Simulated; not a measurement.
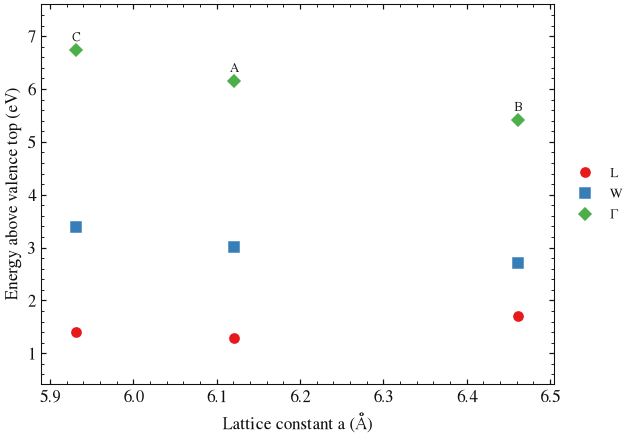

Lowest conduction level at each named k point, counted from the valence-band top at L, for three rocksalt crystals against the lattice constant, each in its database cell. All by the program with PBE0, without spin-orbit coupling, no moments; potentials: built-in PAW.

Which letter is which compound? They are PbS, PbTe and PbSe.

A is PbSe; B is PbTe; C is PbS.

How does the value at Γ change from S to Te?

PbS 6.73, PbSe 6.15 and PbTe 5.41 eV: it falls at each step to the heavier element.

With the valence top at L, which of these have their lowest conduction level there too?

PbS, PbSe and PbTe (direct among these points).

```csv
compound,a (Å),k mesh,L (eV),W (eV),Γ (eV)
PbS,5.931,4×4×4,1.41,3.38,6.73
PbSe,6.121,4×4×4,1.29,3.01,6.15
PbTe,6.462,4×4×4,1.70,2.70,5.41
```

The k mesh is coarse, so the values aren't converged, least of all with exact exchange. The PAW data sets were made with another functional. Spin-orbit coupling is left out, which matters for Pb, Te and Se. The cells aren't all at rest for this functional, so they lie at different pressures.

Timing: 3 timed runs behind this (PBE0 band structure; inputs of 2 atoms) needed 87 s to 2.2 min of wall time each, on 2 threads of Arm Neoverse V1. Launch command: `dft run input.yaml --threads 2 --pin off --max-ram 5632MiB --backend cpu --events-out ev --progress --plain --runs-dir out`. The hosts were shared, so the times are rough. The program was a development build.
